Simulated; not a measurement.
# SiO2: symmetry broken, then relaxed, part 3 of 3

Aim: for SiO2, disturb the structure and relax it again and break the symmetry and see whether a relaxation comes back.

DFT LDA, scalar-relativistic, plane waves, PAW.

## (9) Relaxing from there

The input, input.yaml:

```yaml
crystal:
  lattice:
    - [4.2272692384, -0.0069293217, -0.5684726777]
    - [-0.0069293217, 4.3137415374, -0.1879771549]
    - [-0.3641583107, -0.1204164173, 2.5132234177]
  atoms:
    - { symbol: Si, position: [0.4999917153, 0.4994455886, 0.5003065067] }
    - { symbol: Si, position: [0.0003468006, 0.0001744907, -0.0003398926] }
    - { symbol: O, position: [0.6927673569, 0.6893038717, 0.0002562474] }
    - { symbol: O, position: [0.1940993747, 0.8061708712, 0.5013943519] }
    - { symbol: O, position: [0.30778797, 0.3097375198, -0.002883548] }
    - { symbol: O, position: [0.8050067825, 0.1951676579, 0.5012663346] }
basis:
  ecutwfc: 420
kpoints:
  mp_grid: { grid: [6, 6, 8] }
hamiltonian:
  xc: lda
scf:
  occupations: { method: gaussian, width: 0.05 }
output:
  forces: true
  stress: true
  eigenvalues: true
relax:
  adjacent_minimum: "off"
  f_tol: 0.01
  max_steps: 80
  cell: { stress_tol: 0.1 }
```

The run is started by

```console
> dft run input.yaml --threads 1 --pin off --max-ram 2560MiB --backend cpu --events-out ev --progress --plain --runs-dir out
```

The program printed:

```text
Warning: RAYON_NUM_THREADS=1 ignored (pool sized by the plan → 1); use --threads N
Engine: dft, aarch64-unknown-linux-gnu
Pseudopotentials: kind: paw
Pseudopotential: Si, paw, valence charge 4, recommended cutoff 420 eV (normal), Si.paw
Pseudopotential: O, paw, valence charge 6, recommended cutoff 420 eV (normal), O.paw
Functional definition: SPW92
  exchange = slater_x
  correlation = pw_c
Crystal: 6 atoms, lattice volume = 44.840 Å³
Basis set: ecut = 420 eV, 877 PW (Γ)
Bands: 22, of which v1, the nominal top of the filled ones, is band 16 counted from 1 (15 counted from 0)
Symmetry: 1 space group operations
Space group: P1 (ITA 1), of the structure as read, at distance tolerance 3.6e-5 Å
k-points: 148 of 288 (time reversal used)
Non-local potential: Si, projectors of the file, l = 0: 2, l = 1: 2, l = 2: 2
Non-local potential: O, projectors of the file, l = 0: 2, l = 1: 2, l = 2: 1
PAW form: soft (Blöchl's): semilocal exchange-correlation on the pseudo side does not see the compensation charge
PAW frozen core: Si, regenerated for the run's functional, and the local potential with it (the file was generated under x = pbe(κ = 0.804, μ = 0.2195149727645171), c = pbe(β = 0.06672455060314922))
PAW frozen core: O, regenerated for the run's functional, and the local potential with it (the file was generated under x = pbe(κ = 0.804, μ = 0.2195149727645171), c = pbe(β = 0.06672455060314922))
PAW one-centre angular grid: Si, 110 points (default); XC on 64 Gauss nodes
PAW one-centre angular grid: O, 110 points (default); XC on 64 Gauss nodes
Initial density: superposition of atomic densities (neutral atoms: chi_scale 0, normalization atom), corrected by the library's trained network
Initial wavefunctions: pseudopotential atomic-orbital guess
Functional: x = slater, c = lda
SCF iter   1: F=—  HF=-3441.423135 eV  |F-HF|=—  |Δ(HF+E_count)|=         —  Δρ=1.56e-2  dr2=8.31e-2  ethr=1.77e-3  ⟨swp⟩=6.2  Hψ=18665  notcnv=0  defer=6
preconditioner: auto → none  [insulator: Δε(μ)=4.766 eV  Ē_g=18.132 eV  σ=0.050 eV  W_gap=1.00  n_scr=8 (ndim 8)  ℏωp=31.4 eV  f_vac=0.000  D(μ)=0.00/eV (n_scr^D=0)  ε∞_Penn≈4.0]
SCF iter   2: F=—  HF=-3441.399256 eV  |F-HF|=—  |Δ(HF+E_count)|=   2.39e-2  Δρ=5.56e-3  dr2=5.46e-3  ethr=2.60e-4  ⟨swp⟩=2.4  Hψ=6969  notcnv=0  defer=237
SCF iter   3: F=—  HF=-3441.397305 eV  |F-HF|=—  |Δ(HF+E_count)|=   1.95e-3  Δρ=1.91e-3  dr2=5.56e-4  ethr=1.71e-5  ⟨swp⟩=2.0  Hψ=5446  notcnv=0  defer=237
SCF iter   4: F=—  HF=-3441.397214 eV  |F-HF|=—  |Δ(HF+E_count)|=   9.18e-5  Δρ=6.69e-4  dr2=1.46e-4  ethr=1.74e-6  ⟨swp⟩=2.9  Hψ=5259  notcnv=0  defer=237
SCF iter   5: F=—  HF=-3441.397173 eV  |F-HF|=—  |Δ(HF+E_count)|=   4.01e-5  Δρ=8.58e-5  dr2=1.31e-6  ethr=4.58e-7  ⟨swp⟩=2.3  Hψ=4769  notcnv=0  defer=237
SCF iter   6: F=—  HF=-3441.397173 eV  |F-HF|=—  |Δ(HF+E_count)|=   3.62e-7  Δρ=2.64e-5  dr2=1.01e-7  ethr=3.13e-10  ⟨swp⟩=9.7  Hψ=17664  notcnv=0
SCF iter   7: F=-3441.397173 eV  HF=-3441.397173 eV  |F-HF|=9.24e-9  |Δ(HF+E_count)|=   9.50e-9  Δρ=5.53e-6  dr2=1.31e-8  ethr=3.13e-10  ⟨swp⟩=4.0  Hψ=10592  notcnv=0
SCF 1 converged in 7 iterations: F = -3441.397173 eV  dr2 = 1.31e-8
relax step   1: F+E_penalty+E_count = -3441.39717309 eV  Δ(F+E_penalty+E_count) = +0.000e0 eV  max|allowed force component| = 4.421e0 eV/Å  Δτ_max = 0.0000 Å  P = +43.122 GPa  Ω = 44.840 Å³  (7 SCF iters, dr2 threshold 1.00e-7 eV, accepted)
Crystal: 6 atoms, lattice volume = 46.179 Å³
Basis set: ecut = 420 eV, 901 PW (Γ)
Initial density: handed on by an earlier stage of this run
Initial wavefunctions: those handed on with the density
iter 1 solved again at ethr=3.21e-4 eV; its pass at ethr=3.10e-3 eV (dr2=1.03e-1 eV) is discarded
SCF iter   1: F=—  HF=-3443.085138 eV  |F-HF|=—  |Δ(HF+E_count)|=         —  Δρ=1.82e-2  dr2=1.01e-1  ethr=3.21e-4  ⟨swp⟩=1.1  Hψ=20306  notcnv=0
preconditioner: auto → none  [insulator: Δε(μ)=5.001 eV  Ē_g=18.091 eV  σ=0.050 eV  W_gap=1.00  n_scr=10 (ndim 8)  ℏωp=30.9 eV  f_vac=0.000  D(μ)=0.00/eV (n_scr^D=0)  ε∞_Penn≈3.9]
SCF iter   2: F=—  HF=-3443.051814 eV  |F-HF|=—  |Δ(HF+E_count)|=   3.33e-2  Δρ=7.42e-3  dr2=1.37e-2  ethr=3.16e-4  ⟨swp⟩=2.3  Hψ=6339  notcnv=0
SCF iter   3: F=—  HF=-3443.047411 eV  |F-HF|=—  |Δ(HF+E_count)|=   4.40e-3  Δρ=3.01e-3  dr2=1.96e-3  ethr=4.28e-5  ⟨swp⟩=2.0  Hψ=5922  notcnv=0  defer=4
SCF iter   4: F=—  HF=-3443.046875 eV  |F-HF|=—  |Δ(HF+E_count)|=   5.35e-4  Δρ=1.47e-3  dr2=6.43e-4  ethr=6.12e-6  ⟨swp⟩=2.3  Hψ=5379  notcnv=0  defer=4
SCF iter   5: F=—  HF=-3443.046673 eV  |F-HF|=—  |Δ(HF+E_count)|=   2.03e-4  Δρ=2.73e-4  dr2=1.29e-5  ethr=2.01e-6  ⟨swp⟩=2.2  Hψ=5035  notcnv=0  defer=4
SCF iter   6: F=—  HF=-3443.046672 eV  |F-HF|=—  |Δ(HF+E_count)|=   9.98e-7  Δρ=4.82e-5  dr2=2.90e-7  ethr=1.87e-9  ⟨swp⟩=4.9  Hψ=17763  notcnv=0
SCF iter   7: F=-3443.046672 eV  HF=-3443.046672 eV  |F-HF|=4.73e-9  |Δ(HF+E_count)|=   9.30e-8  Δρ=6.11e-6  dr2=9.43e-9  ethr=9.08e-10  ⟨swp⟩=2.1  Hψ=11921  notcnv=0
SCF 2 converged in 7 iterations: F = -3443.046672 eV  dr2 = 9.43e-9
relax step   2: F+E_penalty+E_count = -3443.04667182 eV  Δ(F+E_penalty+E_count) = -1.649e0 eV  max|allowed force component| = 2.780e0 eV/Å  Δτ_max = 0.0180 Å  P = +20.866 GPa  Ω = 46.179 Å³  energy of the carried Pulay correction = -1.144e-2 eV  (7 SCF iters, dr2 threshold 6.00e-7 eV, accepted)
Crystal: 6 atoms, lattice volume = 46.501 Å³
Basis set: ecut = 420 eV, 909 PW (Γ)
iter 1 solved again at ethr=2.30e-4 eV; its pass at ethr=3.10e-3 eV (dr2=7.37e-2 eV) is discarded
SCF iter   1: F=—  HF=-3444.360742 eV  |F-HF|=—  |Δ(HF+E_count)|=         —  Δρ=1.59e-2  dr2=7.52e-2  ethr=2.30e-4  ⟨swp⟩=1.2  Hψ=20303  notcnv=0
preconditioner: auto → none  [insulator: Δε(μ)=5.365 eV  Ē_g=18.318 eV  σ=0.050 eV  W_gap=1.00  n_scr=10 (ndim 8)  ℏωp=30.8 eV  f_vac=0.000  D(μ)=0.00/eV (n_scr^D=0)  ε∞_Penn≈3.8]
SCF iter   2: F=—  HF=-3444.333601 eV  |F-HF|=—  |Δ(HF+E_count)|=   2.71e-2  Δρ=6.71e-3  dr2=1.19e-2  ethr=2.30e-4  ⟨swp⟩=2.4  Hψ=5995  notcnv=0  defer=2
SCF iter   3: F=—  HF=-3444.330035 eV  |F-HF|=—  |Δ(HF+E_count)|=   3.57e-3  Δρ=3.19e-3  dr2=2.92e-3  ethr=3.72e-5  ⟨swp⟩=2.1  Hψ=5932  notcnv=0  defer=4
SCF iter   4: F=—  HF=-3444.329181 eV  |F-HF|=—  |Δ(HF+E_count)|=   8.54e-4  Δρ=8.93e-4  dr2=2.34e-4  ethr=9.13e-6  ⟨swp⟩=2.3  Hψ=5343  notcnv=0  defer=4
SCF iter   5: F=—  HF=-3444.329121 eV  |F-HF|=—  |Δ(HF+E_count)|=   6.01e-5  Δρ=2.40e-4  dr2=8.99e-6  ethr=7.30e-7  ⟨swp⟩=2.1  Hψ=5113  notcnv=0  defer=4
SCF iter   6: F=-3444.329120 eV  HF=-3444.329120 eV  |F-HF|=5.87e-8  |Δ(HF+E_count)|=   8.23e-7  Δρ=5.16e-5  dr2=3.11e-7  ethr=1.87e-9  ⟨swp⟩=4.7  Hψ=17224  notcnv=0
SCF 3 converged in 6 iterations: F = -3444.329120 eV  dr2 = 3.11e-7
relax step   3: F+E_penalty+E_count = -3444.32912034 eV  Δ(F+E_penalty+E_count) = -1.282e0 eV  max|allowed force component| = 1.163e0 eV/Å  Δτ_max = 0.0160 Å  P = +6.059 GPa  Ω = 46.501 Å³  energy of the carried Pulay correction = -1.413e-2 eV  (6 SCF iters, dr2 threshold 6.00e-7 eV, accepted)
[... from here on, the SCF cycles and remarks between the steps are left out ...]
relax step   4: F+E_penalty+E_count = -3445.09320083 eV  Δ(F+E_penalty+E_count) = -7.641e-1 eV  max|allowed force component| = 4.619e-1 eV/Å  Δτ_max = 0.0128 Å  P = +5.883 GPa  Ω = 45.205 Å³  energy of the carried Pulay correction = -3.154e-3 eV  (6 SCF iters, dr2 threshold 6.00e-7 eV, accepted)
relax step   5: F+E_penalty+E_count = -3445.18279233 eV  Δ(F+E_penalty+E_count) = -8.959e-2 eV  max|allowed force component| = 3.578e-2 eV/Å  Δτ_max = 0.0132 Å  P = -5.330 GPa  Ω = 45.952 Å³  energy of the carried Pulay correction = -9.517e-3 eV  (6 SCF iters, dr2 threshold 6.00e-7 eV, accepted)
relax step   6: F+E_penalty+E_count = -3445.20980569 eV  Δ(F+E_penalty+E_count) = -2.701e-2 eV  max|allowed force component| = 1.556e-2 eV/Å  Δτ_max = 0.0021 Å  P = -0.055 GPa  Ω = 45.434 Å³  energy of the carried Pulay correction = -5.114e-3 eV  (6 SCF iters, dr2 threshold 6.00e-7 eV, accepted)
relax step   7: F+E_penalty+E_count = -3445.21000354 eV  Δ(F+E_penalty+E_count) = -1.979e-4 eV  max|allowed force component| = 2.081e-3 eV/Å  Δτ_max = 0.0021 Å  P = -0.043 GPa  Ω = 45.433 Å³  energy of the carried Pulay correction = -5.105e-3 eV  (3 SCF iters, dr2 threshold 6.00e-7 eV, accepted)
relax step   8: F+E_penalty+E_count = -3445.39610355 eV  Δ(F+E_penalty+E_count) = -1.861e-1 eV  max|allowed force component| = 2.491e-2 eV/Å  Δτ_max = 0.0000 Å  P = +4.166 GPa  Ω = 45.433 Å³  stress off target by 1.12e1 GPa  SCF on the basis re-selected at this cell (its energy is not comparable with the rows above)  (7 SCF iters)
relax step   9: F+E_penalty+E_count = -3445.41873173 eV  Δ(F+E_penalty+E_count) = -2.263e-2 eV  max|allowed force component| = 4.271e-3 eV/Å  Δτ_max = 0.0141 Å  P = +0.689 GPa  Ω = 45.842 Å³  energy of the carried Pulay correction = -3.633e-3 eV  (6 SCF iters, dr2 threshold 6.00e-7 eV, accepted)
relax step  10: F+E_penalty+E_count = -3445.41836978 eV  Δ(F+E_penalty+E_count) = +3.620e-4 eV  max|allowed force component| = 4.365e-3 eV/Å  Δτ_max = 0.0027 Å  P = +0.048 GPa  Ω = 45.927 Å³  energy of the carried Pulay correction = -4.442e-3 eV  (4 SCF iters, dr2 threshold 6.00e-7 eV, accepted)
relax step  11: F+E_penalty+E_count = -3445.41830361 eV  Δ(F+E_penalty+E_count) = +6.617e-5 eV  max|allowed force component| = 4.346e-4 eV/Å  Δτ_max = 0.0003 Å  P = +0.003 GPa  Ω = 45.934 Å³  energy of the carried Pulay correction = -4.516e-3 eV  (4 SCF iters, dr2 threshold 4.10e-8 eV, accepted)
relax step  12: F+E_penalty+E_count = -3445.42393473 eV  Δ(F+E_penalty+E_count) = -5.631e-3 eV  max|allowed force component| = 1.112e-3 eV/Å  Δτ_max = 0.0000 Å  P = +0.083 GPa  Ω = 45.934 Å³  stress off target by 3.75e-1 GPa  SCF on the basis re-selected at this cell (its energy is not comparable with the rows above)  (6 SCF iters)
relax step  13: F+E_penalty+E_count = -3445.42390139 eV  Δ(F+E_penalty+E_count) = +3.334e-5 eV  max|allowed force component| = 2.728e-4 eV/Å  Δτ_max = 0.0011 Å  P = +0.004 GPa  Ω = 45.944 Å³  energy of the carried Pulay correction = -7.906e-5 eV  (4 SCF iters, dr2 threshold 3.51e-7 eV, accepted)
iter 1 solved again at ethr=1.42e-7 eV; its pass at ethr=3.10e-3 eV (dr2=4.54e-5 eV) is discarded
SCF iter   1: F=—  HF=-3445.423953 eV  |F-HF|=—  |Δ(HF+E_count)|=         —  Δρ=1.36e-5  dr2=1.75e-8  ethr=1.42e-7  ⟨swp⟩=3.0  Hψ=26764  notcnv=0
eigensolver tolerance schedule: the retry pair's looser diagonalisation over-reported the residual by 2585.19 of it (diagonalisation noise at 0.13 of the residual, at the tolerance the schedule requests for it); recorded, not acted on — ethr = c·dr2/N_el stays at c = 1.0e-1
SCF iter   2: F=—  HF=-3445.423953 eV  |F-HF|=—  |Δ(HF+E_count)|=   4.30e-8  Δρ=6.57e-6  dr2=4.72e-9  ethr=5.48e-11  ⟨swp⟩=2.4  Hψ=5765  notcnv=0
SCF iter   3: F=—  HF=-3445.423953 eV  |F-HF|=—  |Δ(HF+E_count)|=  5.30e-10  Δρ=3.41e-6  dr2=1.25e-9  ethr=1.47e-11  ⟨swp⟩=2.1  Hψ=4945  notcnv=0
SCF iter   4: F=-3445.423953 eV  HF=-3445.423953 eV  |F-HF|=1.82e-12  |Δ(HF+E_count)|=  2.78e-10  Δρ=4.12e-7  dr2=1.89e-11  ethr=1.00e-12  ⟨swp⟩=3.6  Hψ=14335  notcnv=0
SCF 14 converged in 4 iterations: F = -3445.423953 eV  dr2 = 1.89e-11
relax step  14: F+E_penalty+E_count = -3445.42395319 eV  Δ(F+E_penalty+E_count) = -5.181e-5 eV  max|allowed force component| = 2.701e-4 eV/Å  Δτ_max = 0.0000 Å  P = +0.005 GPa  Ω = 45.944 Å³  stress off target by 2.09e-2 GPa  SCF on the basis re-selected at this cell (its energy is not comparable with the rows above)  (4 SCF iters)
basis re-selected at this cell: Δ(F+E_penalty+E_count) = -5.181e-5 eV, ΔP = +0.001 GPa vs the last step (what re-selecting the basis moved, of the pressure what is left beyond the Pulay correction that the steps carried, after the strain that the cell walked since its last selection, with what the two solves' SCF thresholds leave and, on support functions, any second-order correction that the steps lacked; it is no measure of the basis error at this ecutwfc). This SCF's stress stands 2.09e-2 GPa from its target on what of the cell is left free (relax.cell.stress_tol is 1.00e-1 GPa) and its largest allowed force component is 2.70e-4 eV/Å (relax.f_tol is 1.00e-2 eV/Å): within both
SCF converged after 4 iterations
Free energy (F): -3445.423953 eV
Harris-Foulkes:  -3445.423953 eV  (|F-HF|=1.82e-12)
Internal energy: -3445.423953 eV  (E = F + TS)
E sigma→0 (E₀):  -3445.423953 eV
Fermi energy:    13.422065 eV
--- Per-component energies (eV) ---
  E_band       = 62.885040
  E_kinetic    = 812.647460
  E_local      = -1209.563099  (includes V_loc(G=0)·N_el)
  E_nonlocal   = 246.866749
  E_hartree    = 424.423999
  E_xc         = -407.027766
  E_vxc        = -477.426465  (∫ρ·V_xc dr)
  E_paw        = -1565.423045  (= ΣΔE_a)
  E_vpaw       = -158.497828  (= ΣTr[D̂ρ^β])
  E_aug_tail   = 0.010284  (compensation charges beyond the density's cutoff)
  E_ewald      = -1747.914884
  E_core_change = 0.556347  (= ΣΔE_core)
  E_smearing   = -0.000000  (= −TS)
  E_closure    = -0.000000  (closes the sum)
  Σ components = -3445.423953   (vs F -3445.423953, Δ=0.00e0)
--- Forces (eV/Å), atoms counted from 1 ---
  atom   1  Si     0.00009180     0.00007685    -0.00000416
  atom   2  Si     0.00011648     0.00010326     0.00000654
  atom   3  O     -0.00016685     0.00016643    -0.00004196
  atom   4  O     -0.00027010    -0.00016195     0.00003180
  atom   5  O      0.00006269    -0.00025722     0.00004177
  atom   6  O      0.00016599     0.00007263    -0.00003400
  max |Σ_I F_I| component: 6.58e-9 eV/Å
--- Stress (GPa, compression-positive) ---
        0.009886      -0.001545       0.006675
       -0.001545      -0.012926       0.001268
        0.006674       0.001268       0.016894
  P = ⅓ Tr σ = 0.0046 GPa (0.046 kbar)
--- Band table (eV; the first three rows and the last of 148) ---
  k-point 0: bands = ["-12.0305", "-8.2203", "-8.2197", "-7.9502", "-0.5025", "3.9440", "3.9455", "4.0082", "4.9741", "5.3039", "7.2962", "7.2965", "7.9625", "9.6100", "9.6107", "10.5174", "16.3267", "16.9814", "18.9134", "18.9147", "21.2893", "22.0004"]
  k-point 1: bands = ["-11.8165", "-8.1097", "-8.1092", "-7.9270", "-0.4299", "4.1198", "4.1213", "4.2414", "4.4061", "4.9960", "6.5968", "6.5972", "7.2668", "9.4518", "9.4526", "10.3160", "17.0273", "18.1000", "19.8088", "19.8102", "20.6088", "22.8101"]
  k-point 2: bands = ["-11.2005", "-7.9752", "-7.8241", "-7.8237", "-0.2735", "3.5642", "3.8911", "4.6057", "4.6073", "4.9203", "5.1769", "5.1775", "6.0939", "8.9557", "8.9565", "9.6760", "18.0891", "20.2568", "20.5135", "21.7015", "21.7031", "23.9301"]
  k-point 147: bands = ["-8.8374", "-8.8373", "-7.6213", "-7.6212", "-0.4568", "-0.4568", "2.1062", "2.1063", "5.9270", "5.9271", "5.9272", "5.9273", "8.7195", "8.7195", "8.9143", "8.9144", "17.7100", "17.7101", "21.4084", "21.4085", "22.0002", "22.0002"]
--- Relaxed structure (11 steps of the walk, 11 accepted, 3 SCFs on fresh bases) ---
  F+E_penalty+E_count = -3445.42395319 eV   max|allowed force component| = 2.701e-4 eV/Å   (the final SCF, on the basis selected at the relaxed cell)
  cell:  # Å, volume = 45.9437 Å³
    - [4.15461535405203, 8.153172353371485e-6, -5.3899286673875224e-5]
    - [1.210141031719389e-5, 4.155175704585191, 3.4664069901158e-6]
    - [-3.734884740536071e-5, -1.633886493004888e-5, 2.6613704415308357]
  atoms:
    - { symbol: Si, position: [0.49999902709926136, 0.4999992221199264, 0.5000000946833505] }
    - { symbol: Si, position: [-1.4608237428813983e-6, -1.3317249152863138e-6, -1.1965148339863077e-7] }
    - { symbol: O, position: [0.6944621072066681, 0.6943763336330805, 2.6545642017217432e-6] }
    - { symbol: O, position: [0.19446324619927868, 0.8056242494435853, 0.5000005758419116] }
    - { symbol: O, position: [0.3055385456171365, 0.30562407362455757, -2.587048473752393e-6] }
    - { symbol: O, position: [0.8055385347013984, 0.1943774528037648, 0.4999993816104928] }
```

Run time: 4.2 min. Hardware: 1 thread of Arm Neoverse V2, shared host; peak memory 0.42 GiB.

Relaxation path:

```
step  energy from step 1 (eV/cell)  largest force component (eV/Å)  pressure (GPa)  volume (Å³)
   1                        0.0000                          4.4213           43.12        44.84
   2                       -1.6495                          2.7803           20.87        46.18
   3                       -2.9319                          1.1626            6.06        46.50
   4                       -3.6960                          0.4619            5.88        45.21
   5                       -3.7856                          0.0358           -5.33        45.95
   6                       -3.8126                          0.0156           -0.05        45.43
   7                       -3.8128                          0.0021           -0.04        45.43
   8                       -3.9989                          0.0249            4.17        45.43
   9                       -4.0216                          0.0043            0.69        45.84
  10                       -4.0212                          0.0044            0.05        45.93
  11                       -4.0211                          0.0004            0.00        45.93
  12                       -4.0268                          0.0011            0.08        45.93
  13                       -4.0267                          0.0003            0.00        45.94
  14                       -4.0268                          0.0003            0.00        45.94
```

Step 1 is the start. Steps 8, 12, 14 each repeat the geometry before them on a plane-wave basis chosen anew, so the energy can jump there without any move.

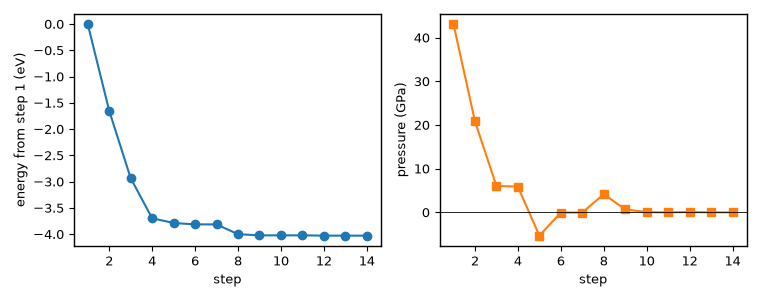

Energy and pressure along the relaxation.

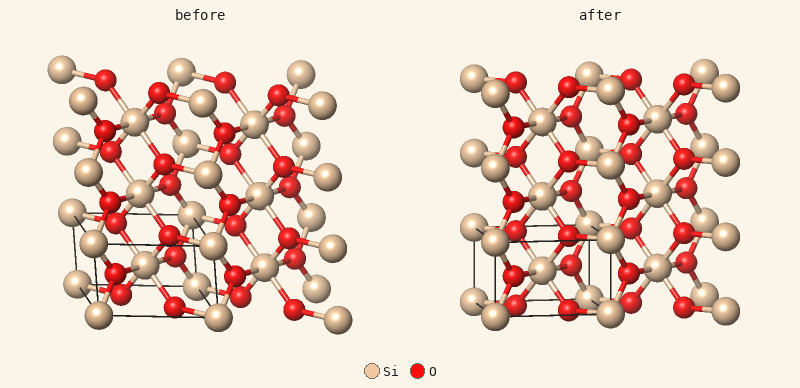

Before and after, at one scale.

|  | before | after | change |
| --- | --- | --- | --- |
| a (Å) | 4.265 | 4.155 | -2.6 % |
| b (Å) | 4.318 | 4.155 | -3.8 % |
| c (Å) | 2.542 | 2.661 | +4.7 % |
| α (°) | 95.17 | 90.00 | -5.4 % |
| β (°) | 105.88 | 90.00 | -15.0 % |
| γ (°) | 89.85 | 90.00 | +0.2 % |
| volume (Å³/atom) | 7.47 | 7.66 | +2.5 % |
| shortest distance (Å) | 1.486 | 1.754 | +18.0 % |
| space group (0.01 Å) | P1 | P4_2/mnm | changed |

## (10) Outcome

The summary covers parts 1 to 3. Changes of volume or cell count from the first structure of part 1.

| quantity | value |
| --- | --- |
| cost of the disturbance (symmetry broken, then relaxed, step 3) | 232.9 meV/atom |
| end of the relaxation, from the reference (symmetry broken, then relaxed, step 3) | +0.0 meV/atom |
| final space group (symmetry broken, then relaxed, step 3) | P4_2/mnm (tolerance 0.05 Å; reference P4_2/mnm) |
| volume change (symmetry broken, then relaxed, step 3) | +0.00 % |
| cost of the disturbance (symmetry broken, then relaxed, step 6) | 671.1 meV/atom |
| end of the relaxation, from the reference (symmetry broken, then relaxed, step 6) | -0.0 meV/atom |
| final space group (symmetry broken, then relaxed, step 6) | P4_2/mnm (tolerance 0.05 Å; reference P4_2/mnm) |
| volume change (symmetry broken, then relaxed, step 6) | +0.00 % |
| step 8, run with mp_grid.grid [8, 8, 10], mp_grid.shift [0.5, 0.5, 0.5] (against step 7) | 0.0 meV/atom; the gap on the mesh goes from 4.90 to 5.17 eV |

**Reading.** Symmetry broken, then relaxed, step 3: it comes back to the reference (within 1.5 meV/atom), so the structure resists this disturbance. Symmetry broken, then relaxed, step 6: the relaxation returns to the undisturbed structure, within 1.5 meV/atom: a sign of a true local minimum against this disturbance.
